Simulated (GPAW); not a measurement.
System: wurtzite GaP, space group P6_3mc, 4 atoms in the cell.

```cif
data_structure
_symmetry_space_group_name_H-M 'P 1'
_symmetry_Int_Tables_number 1
_cell_length_a 3.8417
_cell_length_b 3.8417
_cell_length_c 6.3329
_cell_angle_alpha 90.000
_cell_angle_beta 90.000
_cell_angle_gamma 120.000
_cell_volume 80.94
loop_
_atom_site_label
_atom_site_type_symbol
_atom_site_fract_x
_atom_site_fract_y
_atom_site_fract_z
_atom_site_occupancy
Ga1 Ga 0.33333 0.66667 0.00005 1
Ga2 Ga 0.66667 0.33333 0.50005 1
P1 P 0.33333 0.66667 0.37395 1
P2 P 0.66667 0.33333 0.87395 1
```

Level of theory: LDA, the program's PAW data sets (release 1.2.1) made for this functional, spin-orbit coupling, no magnetisation, 6×6×3 k mesh, 600 eV cutoff, Fermi-Dirac smearing of 0.05 eV; code GPAW 26.7.0.

Predict the main features of the band structure. The path is Γ–M–K–Γ–A–L–H–A|L–M|K–H.

The bands leave a gap. The gap along this path is 1.21 eV and direct: both edges lie at Γ. The top valence band spans 3.0 eV and the lowest conduction band 2.0 eV. The direct gaps are 2.70 eV at A, 1.21 eV at Γ and 4.11 eV at H.

Spin-orbit coupling was added after a scalar SCF, so levels and gaps hold it while energy, forces, pressure and moments don't. This program's spin-orbit splittings come out too wide for heavy elements. LDA, GGA and most meta-GGA functionals understate gaps. The usual form of GaP is zincblende. The potentials hold the d shell of Ga in the core, which widens gaps.

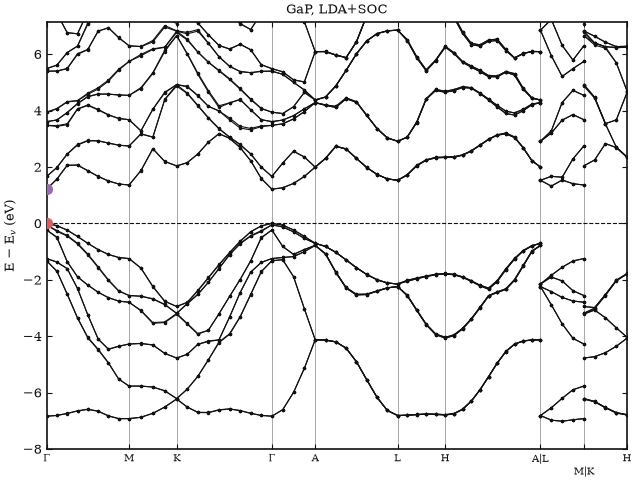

Band structure. Energies are counted from the top of the valence band.

The LDA band structure behind this (4 atoms in its input) took 62 s of wall time on one thread of Arm Neoverse V1. The host was shared with other jobs, which can slow a run.
